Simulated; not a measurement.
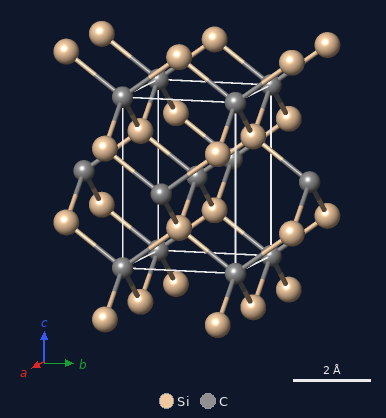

The structure above is drawn in ball-and-stick style and viewed slightly off an axis. The frame is the conventional unit cell; atoms at its boundary are shown with their periodic copies. Atoms of adjacent cells appear where they bond to atoms in the box.

SiC, space group I-4m2 (No. 119), a = 3.080 Å, b = 3.080 Å, c = 4.505 Å, α = 90.00°, β = 90.00°, γ = 90.00°. The structure comes from a structure listed in the Materials Project. The cell was then strained or its atoms displaced on purpose. It was the input of a calculation with the program.

This one geometry was computed with an electronic-structure code (DFT, plane waves, PAW) at three levels of theory: PBE, r2SCAN and HSE06. It was relaxed with r2SCAN and then strained.

Which level gives the highest pressure at this volume, and what does that say about its equilibrium volume?

Highest: PBE (-3.6 GPa), which points to the largest equilibrium volume. Lowest, with the smallest volume: HSE06 (-8.4 GPa). Levels within 0.5 GPa of each other can't be told apart.

How does the band gap change with the level of theory?

PBE: a gap of 1.21 eV, indirect; r2SCAN: a gap of 1.55 eV, indirect; HSE06: a gap of 2.06 eV, indirect.

Collect the results in a table.

| level | cutoff (eV) | k-mesh of the run's cell | gap (eV) | pressure (GPa) |
| --- | --- | --- | --- | --- |
| PBE | 420 | 10×10×10 | 1.21 | -3.6 |
| r2SCAN | 500 | 10×10×10 | 1.55 | -7.2 |
| HSE06 | 420 | 8×8×8 | 2.06 | -8.4 |

Gaps are taken on the k-mesh, the band path or extra points of each run.

Wall-clock times with 2 atoms in the input: PBE single point, 0.89 s; r2SCAN single point, 1.8 s; HSE06 single point, 23 s. They ran on 4 threads of Arm Neoverse V1. Launch command: `dft run input.yaml --threads 4 --pin off --max-ram 4608MiB --backend cpu --events-out ev --progress --plain --runs-dir out`. Each time covers all that its run computed. The hosts were shared, and the program was a development build.
